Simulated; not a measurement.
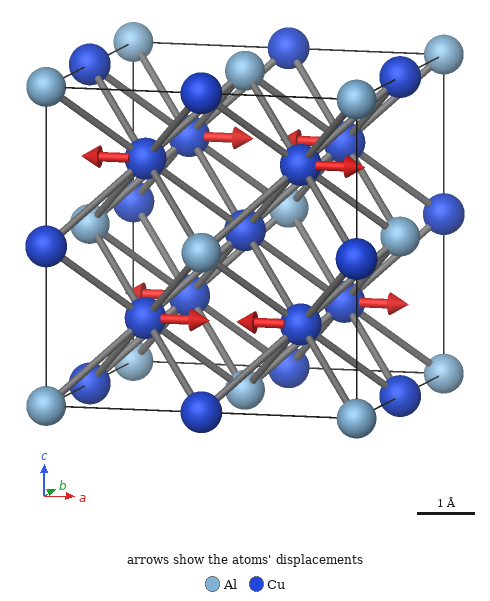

Lattice vibrations of solid AlCu3 at 0.98 times its rest volume, at the zone centre. The optical levels lie at 171 (×3), 204 (×3), 310 (×3) cm⁻¹. One mode is drawn. The red arrows are the displacements of the atoms (eigenvector over the root of the mass), of arbitrary overall length and sign. A ball-and-stick model of the conventional cell (4 times the calculation's cell), seen slightly off an axis. Lengths and directions refer to the drawn axes.

Computed with an electronic-structure code, DFT PBEsol, scalar-relativistic, plane waves, PAW. Set-up: plane-wave cutoff 420 eV; k-point mesh 12 × 12 × 12; occupations fermi dirac; smearing width 0.15 eV; no spin polarisation.

The frequencies depend somewhat on the k-mesh and the smearing.

### Which of these frequencies is the drawn mode's?

The level at 171 cm⁻¹. This is the T₂g mode (triply degenerate; one member of the set is drawn), the lowest optical level, Raman-active by symmetry. The Al and Cu (4b) atoms stay at rest; atoms of one kind move against one another, with no net shift of their sublattice.

The PBEsol phonon run behind this needed 4.6 min (wall time) on 2 threads of Intel Xeon Platinum 8488C (Sapphire Rapids), with a peak memory of 2.3 GiB. The command was `dft run input.yaml --threads 2 --pin off --max-ram 6144MiB --backend cpu --events-out ev --progress --plain --runs-dir out`. The host was shared, and the program was a development build.
